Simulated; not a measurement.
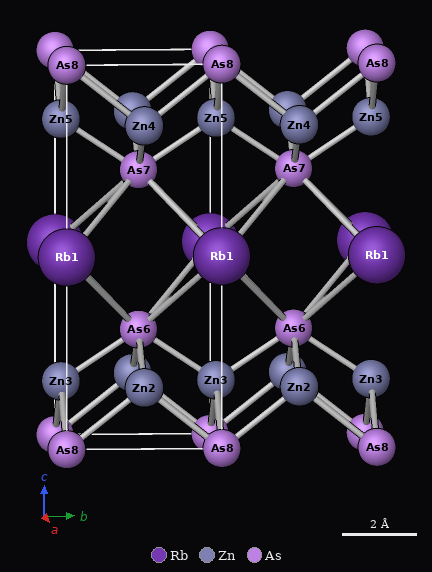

This is the input geometry for a relaxation of a crystal of RbZn₄As₃ (set up in P4/mmm). Style: ball-and-stick. Shown: the cell of the calculation, repeated 1 × 2 × 1 with one cell outlined, from a free direction.

The start goes back to a measured structure.

Level of theory: DFT, PAW plane waves, PBE.

The input:
```yaml
crystal:
  lattice:
    - [4.229215, 0.0, 0.0]
    - [0.0, 4.229215, 0.0]
    - [0.0, 0.0, 10.498519]
  atoms:
    - { symbol: Rb, position: [0.0, 0.0, 0.5] }
    - { symbol: Zn, position: [0.0, 0.5, 0.15912] }
    - { symbol: Zn, position: [0.5, 0.0, 0.15912] }
    - { symbol: Zn, position: [0.0, 0.5, 0.84088] }
    - { symbol: Zn, position: [0.5, 0.0, 0.84088] }
    - { symbol: As, position: [0.5, 0.5, 0.29233] }
    - { symbol: As, position: [0.5, 0.5, 0.70767] }
    - { symbol: As, position: [0.0, 0.0, 0.0] }
  symmetry: { tolerance: 0.0003 }
kpoints:
  mp_grid: { grid: [8, 8, 4], shift: [0, 0, 0] }
magnetization:
  spin_polarized: false
scf:
  occupations: { method: fermi_dirac }
  lower_state_search: "off"
hamiltonian:
  pseudopotentials: { kind: paw }
  xc: pbe
basis:
  ecutwfc: 420
  fft_grid_basis: typed
relax:
  max_steps: 80
  cell: { p_target: 5.0 }
output:
  forces: true
  stress: true
  eigenvalues: true
  bader: true
  populations: true
  elf: true
  write_potential: true
  volumetric_format: npy
  dos:
    e_range: [-12, 8]
    de: 0.05
    projected: { site_lists: { As: [As], Rb: [Rb], Zn: [Zn] } }
  write_density: true
checkpoint:
  read: saved_state
```

Run as
```bash
dft run input.yaml --threads 2 --pin off --max-ram 2560MiB --backend cpu --events-out ev --progress --plain --runs-dir out
```

### What does the optimiser find from here?

The energy rises by 34.5 meV per atom in 4 accepted moves (5 points after the start). With the target pressure of 5 GPa, the enthalpy E + pV changes by −53.0 meV per atom. The largest force component goes from 0.14 to 0.0041 eV/Å. The pressure goes from −0.76 to 5.01 GPa. At 1 point the geometry stayed and the basis and grid were re-selected for the new cell (energy shift of 0.8 meV per atom at most each time). The largest moves relative to the cell, 0.14 Å, are those of As6 and As7. As7 goes along −c. By element the largest moves are As 0.14 Å, Zn 0.05 Å. Rb stays in place. The volume changes by −11.9 %, with a = b 4.229 → 4.086 Å (−3.4 %), c 10.499 → 9.903 Å (−5.7 %). Near-neighbour distances that change, for instance: Rb1–As6 3.701 → 3.468 Å, Zn2–As8 2.695 → 2.609 Å, Zn2–As6 2.535 → 2.482 Å. Bond angles that change, for instance: As7–Zn5–As7 113.0° → 110.8°. The space group stays P4/mmm (No. 123).

The end point in the same view:

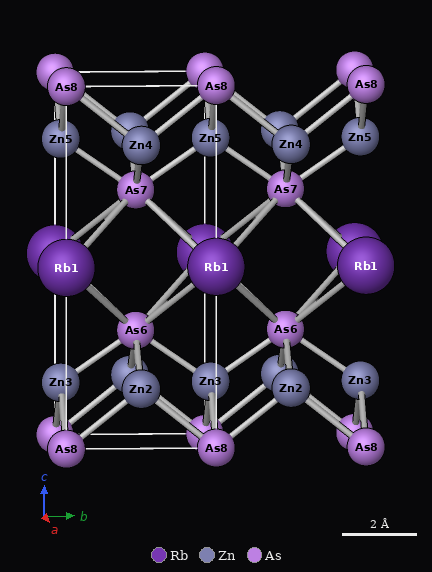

Cost: the run behind this (8 atoms in its input) needed 90 s of wall time on 2 threads of Intel Xeon 6975P-C (Granite Rapids), with a peak memory of 0.79 GiB. The host was shared, so the time is rough. The program was a development build.
